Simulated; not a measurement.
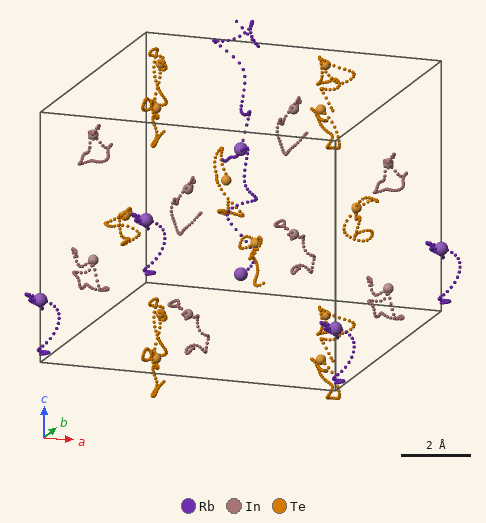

First-principles dynamics of RbInTe2 with a Rb vacancy (15 atoms in the cell, charge -1), 1.20 ps long. Dots mark each atom's position at evenly spaced times, in the colour of its element; spheres stand at the starting positions. Seen slightly off an axis in the simulation cell.

Theory: DFT PBE, scalar-relativistic, plane waves, PAW. Set-up: plane-wave cutoff 420 eV; k-point mesh 1 × 1 × 1; Fermi-Dirac smearing 0.05 eV; constant energy (NVE); velocities drawn for 3000 K; time step 3 fs.

Q: Describe the motion.

A: Root-mean-square distances from the starting positions over the second half, with the common drift of all atoms taken out: Rb 2.95 Å, In 0.88 Å, Te 0.76 Å. Against the typical shortest distance between atoms in the first frame, about 2.9 Å these are large excursions, but over 1.20 ps one can't yet tell strong vibration from the start of diffusion. 2 of the 15 free atoms end more than three quarters of that spacing from the start. Bond changes: one Te–Te bond forms at about 1.16 ps.

Limits of the set-up: the periodic images lie only 7.6 Å apart, so the values are limited by the cell's size; the cell is charged, on a uniform background, and energies carry no finite-size correction.

Cost: 11 min on 2 threads of Arm Neoverse V2, on a shared host, peak memory 0.68 GiB.
